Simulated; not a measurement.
## Geometry relaxation of MoS$_{2}$ (part 2 of 2)

MoS$_{2}$ (R-3m, 3 atoms in the cell); DFT PBEsol, scalar-relativistic, plane waves, PAW, no spin polarisation; cutoff 420 eV, 18×18×18 k-mesh, Gaussian smearing of 0.1 eV. The structure derives from an entry of the Crystallography Open Database. It belongs to a series of runs on one base structure; here: volume × 0.97, shape and atoms relaxed.

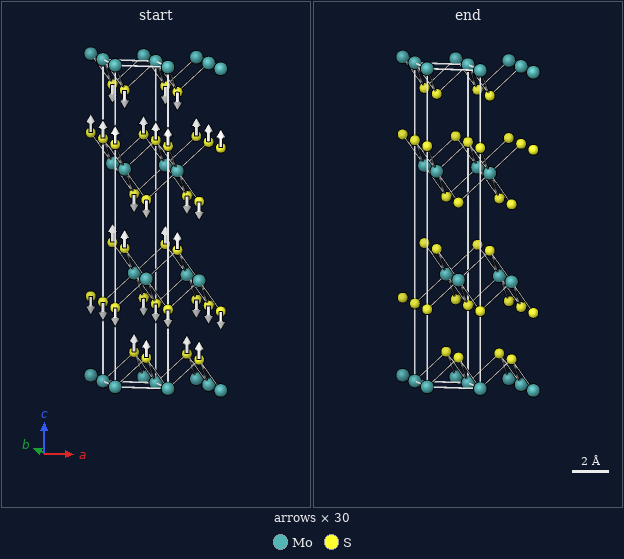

Before (left) and after (right) the relaxation, at one scale (ball-and-stick view of the cell 3 times as large as that of the calculation, set on its symmetry axes, repeated 2 × 2 × 1, seen slightly off an axis). The white arrows give the displacements (without the part carried along by the change of the cell), magnified 30 times. After 2 geometry steps the energy has fallen by 17.4 meV per cell of the calculation. The largest force component goes from 0.52 to 0.0065 eV/Å. The pressure goes from 5.04 to 1.35 GPa. The largest moves relative to the cell, 0.037 Å, are those of S2 and S3. Mo stays in place. The drawn cell changes at constant volume: a = b 3.089 → 3.105 Å (+0.5 %), c 18.074 → 17.885 Å (−1.0 %). Distances before and after: Mo1–S2 2.386 → 2.406 Å. The space group stays R-3m (No. 166). A last SCF at the same geometry on a re-selected plane-wave basis shifts the energy by next to nothing (0.0 meV per cell of the calculation). (Atoms are counted from 1 in the order of the input.)

```
basis re-selected at this cell: Δ(F+E_penalty+E_count) = -3.676e-6 eV, ΔP = -0.000 GPa vs the last step (what re-selecting the basis moved, of the pressure what is left beyond the Pulay correction that the steps carried, after the strain that the cell walked since its last selection, with what the two solves' SCF thresholds leave and, on support functions, any second-order correction that the steps lacked; it is no measure of the basis error at this ecutwfc). This SCF's stress stands 3.62e-2 GPa from its target on what of the cell is left free (relax.cell.stress_tol is 1.00e-1 GPa) and its largest allowed force component is 6.52e-3 eV/Å (relax.f_tol is 1.00e-2 eV/Å): within both
SCF converged after 7 iterations
Free energy (F): -6669.360721 eV
Harris-Foulkes:  -6669.360721 eV  (|F-HF|=0.00e0)
Internal energy: -6669.357237 eV  (E = F + TS)
E sigma→0 (E₀):  -6669.358979 eV
Entropy (-TS):   -0.003483 eV (-1.161 meV/atom)
Fermi energy:    12.200079 eV
--- Per-component energies (eV) ---
  E_band       = -126.552368
  E_kinetic    = 656.879522
  E_local      = -1765.575483  (includes V_loc(G=0)·N_el)
  E_nonlocal   = 201.859431
  E_hartree    = 669.980659
  E_xc         = -375.831612
  E_vxc        = -404.818024  (∫ρ·V_xc dr)
  E_paw        = -4311.988570  (= ΣΔE_a)
  E_vpaw       = -154.859164  (= ΣTr[D̂ρ^β])
  E_aug_tail   = 0.000035  (compensation charges beyond the density's cutoff)
  E_ewald      = -1745.014418
  E_core_change = 0.333198  (= ΣΔE_core)
  E_smearing   = -0.003483  (= −TS)
  E_closure    = 0.000000  (closes the sum)
  Σ components = -6669.360721   (vs F -6669.360721, Δ=0.00e0)
--- Forces (eV/Å), atoms counted from 1 ---
  atom   1  Mo    -0.00000000     0.00000000    -0.00000000
  atom   2  S     -0.00000000     0.00000000    -0.00652313
  atom   3  S      0.00000000    -0.00000000     0.00652313
  max |Σ_I F_I| component: 6.94e-18 eV/Å
--- Stress (GPa, compression-positive) ---
        1.366571       0.000000       0.000000
        0.000000       1.366571       0.000000
       -0.000000       0.000000       1.312303
  P = ⅓ Tr σ = 1.3485 GPa (13.485 kbar)
--- Band table (eV; the first three rows and the last of 580) ---
  k-point 0: bands = ["-49.3660", "-23.5220", "-23.3098", "-23.3098", "-3.1634", "-1.3832", "4.8205", "8.4982", "8.4982", "10.4758", "10.7451", "11.3955", "11.3955", "12.3684", "12.3684", "15.4582", "15.4582"]
  k-point 1: bands = ["-49.3645", "-23.5191", "-23.3246", "-23.3131", "-3.1089", "-1.3701", "4.8927", "8.3459", "8.5286", "10.4593", "10.7916", "11.1821", "11.2033", "12.3888", "12.5536", "15.2829", "15.4200"]
  k-point 2: bands = ["-49.3600", "-23.5107", "-23.3670", "-23.3228", "-2.9489", "-1.3310", "5.1003", "7.9956", "8.6048", "10.2996", "10.4784", "10.8638", "11.0878", "12.4057", "12.8738", "14.9917", "15.3343"]
  k-point 579: bands = ["-49.3660", "-23.5222", "-23.3098", "-23.3098", "-2.6598", "-2.1398", "6.2849", "7.7712", "8.5314", "8.5314", "11.4188", "11.4188", "12.0568", "12.1655", "12.1655", "15.6649", "15.6649"]
--- Relaxed structure (3 steps of the walk, 3 accepted, 1 SCFs on fresh bases) ---
  F+E_penalty+E_count = -6669.36072078 eV   max|allowed force component| = 6.523e-3 eV/Å   (the final SCF, on the basis selected at the relaxed cell)
  cell:  # Å, volume = 49.7804 Å³
    - [1.5525813175925505, 0.89638324163435, 5.961550306359143]
    - [-1.5525813175925505, 0.89638324163435, 5.961550306359143]
    - [1.2448992923446483e-34, -1.792766483318179, 5.961550306351704]
  atoms:
    - { symbol: Mo, position: [1.279744987298784e-19, 1.2797449872987842e-19, 1.279744987257005e-19] }
    - { symbol: S, position: [0.7564218402074527, 0.7564218402074527, 0.7564218402074527] }
    - { symbol: S, position: [0.243578159792547, 0.243578159792547, 0.243578159792547] }
```

Trajectory as extended XYZ (Å, eV, eV/Å), 4 frames, from step=1 to step=4:
```
3
Lattice="1.5444 0.8917 6.0245 -1.5444 0.8917 6.0245 0.0000 -1.7834 6.0245" Properties=species:S:1:pos:R:3:forces:R:3 step=1 energy=-6669.34331 pressure_GPa=5.04
Mo    0.0000    0.0000    0.0000    0.0000   0.0000   0.0000
S     0.0000    0.0000   13.6340    0.0000   0.0000   0.5191
S     0.0000    0.0000    4.4397    0.0000   0.0000  -0.5191
3
Lattice="1.5555 0.8981 5.9391 -1.5555 0.8981 5.9391 0.0000 -1.7961 5.9391" Properties=species:S:1:pos:R:3:forces:R:3 step=2 energy=-6669.35960 pressure_GPa=0.51
Mo    0.0000    0.0000    0.0000    0.0000   0.0000   0.0000
S     0.0000    0.0000   13.4868    0.0000   0.0000  -0.1201
S     0.0000    0.0000    4.3307    0.0000   0.0000   0.1201
3
Lattice="1.5526 0.8964 5.9615 -1.5526 0.8964 5.9615 0.0000 -1.7928 5.9615" Properties=species:S:1:pos:R:3:forces:R:3 step=3 energy=-6669.36072 pressure_GPa=1.35
Mo    0.0000    0.0000    0.0000    0.0000   0.0000   0.0000
S     0.0000    0.0000   13.5283    0.0000   0.0000  -0.0065
S     0.0000    0.0000    4.3563    0.0000   0.0000   0.0065
3
Lattice="1.5526 0.8964 5.9615 -1.5526 0.8964 5.9615 0.0000 -1.7928 5.9615" Properties=species:S:1:pos:R:3:forces:R:3 step=4 energy=-6669.36072 pressure_GPa=1.35
Mo    0.0000    0.0000    0.0000    0.0000   0.0000   0.0000
S     0.0000    0.0000   13.5283    0.0000   0.0000  -0.0065
S     0.0000    0.0000    4.3563    0.0000   0.0000   0.0065
```

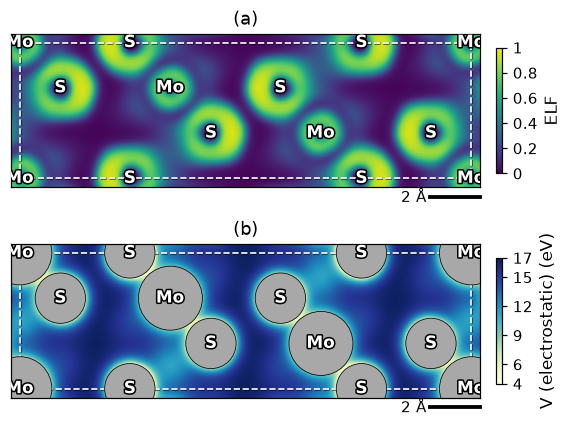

(a) electron localisation function; (b) electrostatic potential energy of an electron on the (110) plane of the conventional cell. Grey discs, where drawn, cover atomic cores. The section cuts through Mo and S sites. Mo–S (2.41 Å): the ELF is about 0.40 at the midpoint. The strong features right at Mo lie inside the PAW spheres (semicore, d or f shells) and say nothing about bonding. Outside the cores the potential energy rises away from the atoms and is highest about 2.2 Å from the nearest atoms; outside the discs it spans about 12 eV, and its zero is arbitrary. The fields are those of the smooth PAW valence density.

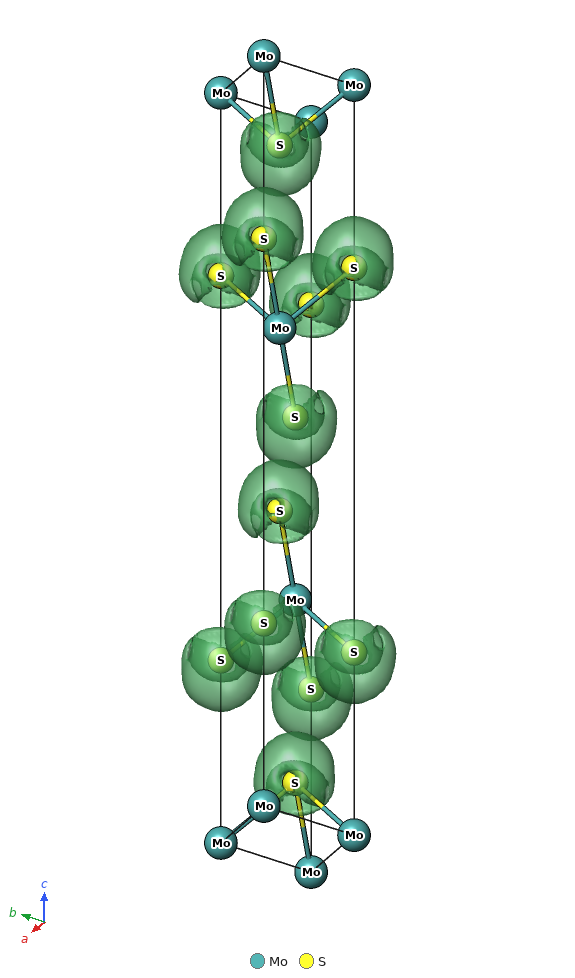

Isosurface of the ELF at 0.8 (green), seen at an oblique angle. Only the valence region is drawn (cores and ρ < 0.01 e/Å³ removed). Sticks mark near contacts. The outline is the cell set on symmetry axes. Along the contacts the grid gives the following. Mo–S (2.41 Å): the ELF is about 0.40 at the midpoint.

The run was set up as follows.

Input file:
```yaml
crystal:
  lattice:
    - [1.5444427423, 0.891684433, 6.024545665]
    - [-1.5444427423, 0.891684433, 6.024545665]
    - [0.0, -1.7833688661, 6.024545665]
  atoms:
    - { symbol: Mo, position: [0.0, 0.0, 0.0] }
    - { symbol: S, position: [0.7543566529, 0.7543566529, 0.7543566529] }
    - { symbol: S, position: [0.2456433471, 0.2456433471, 0.2456433471] }
basis:
  ecutwfc: 420
kpoints:
  mp_grid: { grid: [18, 18, 18] }
hamiltonian:
  xc: pbesol
scf:
  occupations: { method: gaussian, width: 0.1 }
output:
  forces: true
  stress: true
  eigenvalues: true
  write_density: true
  write_potential: true
  elf: true
  volumetric_format: npy
relax:
  adjacent_minimum: "off"
  f_tol: 0.01
  max_steps: 30
  cell: { stress_tol: 0.1, fix: [volume] }
```

Launch command:
```bash
dft run input.yaml --threads 1 --pin off --max-ram 2560MiB --backend cpu --events-out ev --progress --plain --runs-dir out
```

Summary:

| quantity | value |
| --- | --- |
| outcome | converged |
| space group (tolerance 0.01 Å) | R-3m (166) |
| electrons treated | 26 |
| free energy | −6669.3607 eV |
| Fermi energy | 12.200 eV |
| gap on the k-point mesh | none (metallic) |
| pressure | 1.35 GPa |
| final volume | 49.78 Å³ |
| largest force (length of the vector) at the end | 0.007 eV/Å |
| final cell | a = 6.225 Å, b = 6.225 Å, c = 6.225 Å, α = 28.88°, β = 28.88°, γ = 28.88° |
| hardware | 1 thread of Arm Neoverse V1, 24 GiB of memory available, shared host |
| wall time | 2.3 min |
| peak memory | 0.69 GiB |
